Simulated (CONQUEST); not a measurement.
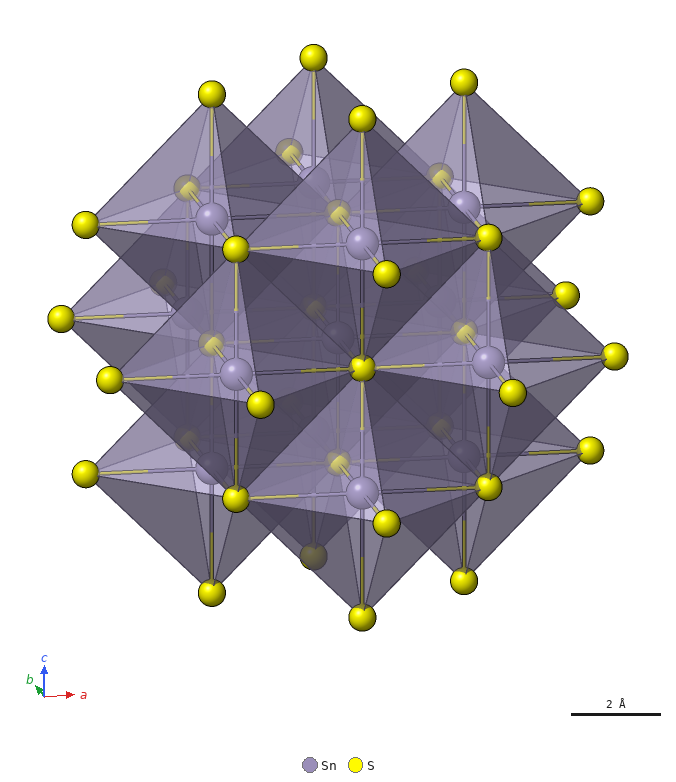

Fig. 1: The structure as given in the input (polyhedral view of the cell 2 times as large as that of the calculation, set on its symmetry axes, seen slightly off an axis; polyhedra are completed across the faces of the cell).

## Density-of-states run, with input and output: SnS

The run: density-of-states run of SnS (Fm-3m, 4 atoms in the cell). Method and program: Kohn-Sham DFT of a periodic cell, PBEsol, PseudoDojo NC PBEsol, no spin polarisation (CONQUEST 1.3).

The structure derives from an entry of the Crystallography Open Database.

**What the program printed**
```
Simulation cell dimensions:     7.7502 a0 x     7.7502 a0 x    10.9604 a0

      Atomic coordinates (a0)
         Atom         X         Y         Z  Species
            1    0.0000    0.0000    5.4802        1
            2    3.8751    3.8751    0.0000        1
            3    0.0000    0.0000    0.0000        2
            4    3.8751    3.8751    5.4802        2

         Monkhorst-Pack mesh:   5 x   5 x   4 gamma-centred
        This calculation includes non-local pseudopotentials,
         with a maximum core radius of      7.49378415

    Job title: SnS
    Job to be run: static calculation

    Ground state search:
      Support functions represented with PAO basis
      1:1 PAO to SF mapping
      Non-spin-polarised electrons
      Solving for the K matrix using diagonalisation
      Using order  2 Methfessel-Paxton smearing

    Integration grid size:     32 x   32 x   36

    Integration grid spacing:  0.242 a0 x 0.242 a0 x 0.304 a0

    Number of species:  2
    --------------------------------------------------------
    |   #  mass (au)  Charge (e)  SF Rad (a0)  NSF  Label  |
    --------------------------------------------------------
    |   1    118.710      14.000        7.916   13  Sn     |
    |   2     32.070       6.000        6.394    8  S      |
    --------------------------------------------------------
          SCF tolerance:                 0.00000100
          SCF iterations:               100

    LibXC version:  6. 2. 2
    Using the GGA functional Perdew, Burke & Ernzerhof SOL
    Using the GGA functional Perdew, Burke & Ernzerhof SOL

           radial cut-off to be used is taken to be max PAO cut-off radius for this species:    7.493784

           greatest ang. mom. for making density from PAOs:  2

           radial cut-off to be used is taken to be max PAO cut-off radius for this species:    6.083497

           greatest ang. mom. for making density from PAOs:  1
    Minimum blocs/proc is      576. Maximum blocs/proc is      576
    set_atom_dens: In set_atomic_density, electrons :      40.000000000000
 matrix_size & matrix_size_padH =           42          42

    Screened ion int: energy:    -134.833420504184 Ha

    new_SC_potl: Starting.  Tolerance:  0.10000E-05

    PulayMixSC: Starting Pulay mixing, A_up =  0.500 A_dn =  0.500
    PulayMixSC: Spin non-polarised calculation.
          Harris-Foulkes Energy            :      -179.303180139906885 Ha
          GroundState Energy (kT --> 0)    :      -179.303168001149686 Ha
          Free Energy (E-TS)               :      -179.303163954897315 Ha
          DFT Total Energy                 :      -179.251499154738042 Ha
          Total number of electrons        :        39.999999999999950
    PulayMixSC: Pulay iteration     1 residual:              0.19214E-02
          Harris-Foulkes Energy            :      -179.284455433682496 Ha
          GroundState Energy (kT --> 0)    :      -179.284446755101897 Ha
          Free Energy (E-TS)               :      -179.284443862241687 Ha
          DFT Total Energy                 :      -179.279273188472246 Ha
          Total number of electrons        :        40.000007838450536
    PulayMixSC: Pulay iteration     2 residual:              0.87740E-03
          Harris-Foulkes Energy            :      -179.282476748069854 Ha
          GroundState Energy (kT --> 0)    :      -179.282466451856152 Ha
          Free Energy (E-TS)               :      -179.282463019784927 Ha
          DFT Total Energy                 :      -179.282384312141573 Ha
          Total number of electrons        :        40.000011436311190
    PulayMixSC: Pulay iteration     3 residual:              0.29703E-03
          Harris-Foulkes Energy            :      -179.282404502848010 Ha
          GroundState Energy (kT --> 0)    :      -179.282394022318783 Ha
          Free Energy (E-TS)               :      -179.282390528809032 Ha
          DFT Total Energy                 :      -179.282400097190703 Ha
          Total number of electrons        :        40.000020945083385
    PulayMixSC: Pulay iteration     4 residual:              0.19869E-04
          Harris-Foulkes Energy            :      -179.282404290225230 Ha
          GroundState Energy (kT --> 0)    :      -179.282393660527731 Ha
          Free Energy (E-TS)               :      -179.282390117295250 Ha
          DFT Total Energy                 :      -179.282399303868033 Ha
          Total number of electrons        :        40.000017686088512
    PulayMixSC: Pulay iteration     5 residual:              0.19850E-04
          Harris-Foulkes Energy            :      -179.282402044919706 Ha
          GroundState Energy (kT --> 0)    :      -179.282391503599172 Ha
          Free Energy (E-TS)               :      -179.282387989825651 Ha
          DFT Total Energy                 :      -179.282402029364221 Ha
          Total number of electrons        :        40.000018651809476
    PulayMixSC: Pulay iteration     6 residual:              0.11348E-05
          Harris-Foulkes Energy            :      -179.282401977751732 Ha
          GroundState Energy (kT --> 0)    :      -179.282391432393069 Ha
          Free Energy (E-TS)               :      -179.282387917273525 Ha
          DFT Total Energy                 :      -179.282401977740790 Ha
          Total number of electrons        :        40.000019304746957
    PulayMixSC: Pulay iteration     7 residual:              0.36775E-07
    PulayMixSC: Reached SCF tolerance of  0.36775E-07 after      7 iterations
      | Number of electrons      =        40.000019
      |* band energy as 2Tr[K.H] =       -26.046086752041109 Ha
      |  screened ion-ion energy =      -134.833420504184261 Ha
      |  Ha correction           =         0.399624994681758 Ha
      |  XC correction           =       -18.802518740947260 Ha
      | GS Energy with kT -> 0   =      -179.282391432393069 Ha
      | Free Energy as E-TS      =      -179.282387917273525 Ha
      |* Harris-Foulkes energy   =      -179.282401977751732 Ha
      |* DFT total energy        =      -179.282401977740790 Ha
      |  estimated accuracy      =        -0.000000000010942 Ha
    get_E_and_F: Change in energy during last step of electronic optimisation:  0.67168E-07

    BIBLIOGRAPHY: Please consider citing the following references in the conquest.bib file

    CONQUEST:         Bowler2002pt, Miyazaki2004, Nakata2020
    Basis:            Bowler2019
    DM:               Bowler:2006xr
    Pseudopotentials: Hamann2013, Bowler2019
    XC references from LibXC:
```

**File coords.dat**
```
    7.7501813126     0.0000000000     0.0000000000
    0.0000000000     7.7501813126     0.0000000000
    0.0000000000     0.0000000000    10.9604115228
4
  0.0000000000   0.0000000000   0.5000000000 1 T T T
  0.5000000000   0.5000000000   0.0000000000 1 T T T
  0.0000000000   0.0000000000   0.0000000000 2 T T T
  0.5000000000   0.5000000000   0.5000000000 2 T T T
```

**File PostProcessCQ.log**
```
CONQUEST charge density conversion and STM image simulation

D. R. Bowler (UCL) and A. Nakata (NIMS)

  Creating projected density of states (pDOS); also generating DOS

  Calculating density of states (DOS)
    Reading k-points from eigenvalues file, not setting from input file
    Fermi level:     -0.14895 Ha   (=    -4.053 eV)
  Reading bands between   -0.100E+13Ha and    0.100E+13Ha
  Bands     1 to    42 were written out by CONQUEST
  DOS lower limit set by user:     -0.74900 Ha
  DOS upper limit set by user:      0.25100 Ha
  Sigma set by user:     0.003000 Ha
  Dividing DOS into   401 bins of width     0.002560 Ha
 iDOS_low is    9.9999999999998685
  DOS between      -0.761 Ha and Ef integrates to       20.000 electrons
  DOS between      -0.761 Ha and       0.263 Ha integrates to       32.000 electrons

  Calculating projected density of states (DOS)
    Resolving in l
    Producing pDOS for all atoms in cell
  Opening block file: hilbert_make_blk.dat
  Original run on        1 processors
  Results of integrating pDOS between      -0.761 and       0.263 Ha (electrons per atom).
       Atom       Total        l=0        l=1        l=2
          1       3.471      1.918      1.533      0.021
          2       3.471      1.918      1.533      0.021
          3       6.529      1.904      4.625      0.000
          4       6.529      1.904      4.625      0.000
  Integrated pDOS:      20.000 electrons
```

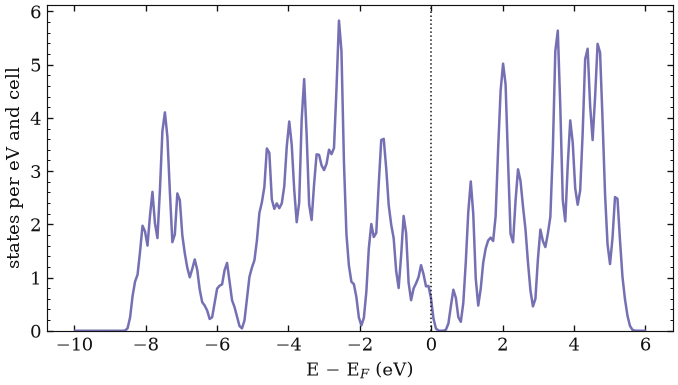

Fig. 2: Density of states from the levels on the mesh of the run, whose fine structure reflects that mesh, with energies from the Fermi level of the run. At the top of the window the curve may fall because the computed bands end.

The run was set up as follows.

**The input**
```
IO.Title SnS
IO.Coordinates coords.dat
IO.FractionalAtomicCoords T
IO.Iprint 2
IO.Iprint_init 1
General.NumberOfSpecies 2
General.PseudopotentialType hamann
AtomMove.TypeOfRun static
AtomMove.FullStress T
Grid.GridCutoff 50
DM.SolutionMethod diagon
Diag.MPMesh T
Diag.GammaCentred T
Diag.MPMeshX 5
Diag.MPMeshY 5
Diag.MPMeshZ 4
Diag.kT 0.00367493
minE.SCTolerance 1e-6
Diag.SmearingType 1
Diag.MPOrder 2
SC.MaxIters 100
IO.AtomChargeOutput T
SC.LateStageReset 10
SC.MaxPulay 12
IO.writeDOS T
IO.write_proj_DOS T
%block ChemicalSpeciesLabel
1 118.710 Sn
2 32.070 S
%endblock
```

Command:
```bash
Conquest, then PostProcessCQ with the Process lines added to Conquest_input
```

**Results in brief**

```json
{"quantity": "outcome", "value": "converged"}
{"quantity": "space group (tolerance 0.01 Å)", "value": "Fm-3m (225)"}
{"quantity": "electrons treated", "value": "40"}
{"quantity": "free energy", "value": "−4878.5223 eV"}
{"quantity": "Fermi energy of the self-consistent step", "value": "−4.053 eV"}
{"quantity": "gap on the k-point mesh", "value": "0.70 eV"}
{"quantity": "hardware", "value": "1 thread of Intel Xeon (Sapphire Rapids), 16 GiB of memory available, shared host"}
{"quantity": "wall time", "value": "9.6 s"}
{"quantity": "peak memory", "value": "0.18 GiB"}
```

**Remarks**

Settings noted for this run: SC.LateStageReset set to 10; SC.MaxPulay set to 12. The settings depart from the standard set-up of this series, which can bear on the numbers. Points of doubt noted for this run: small atomic basis.
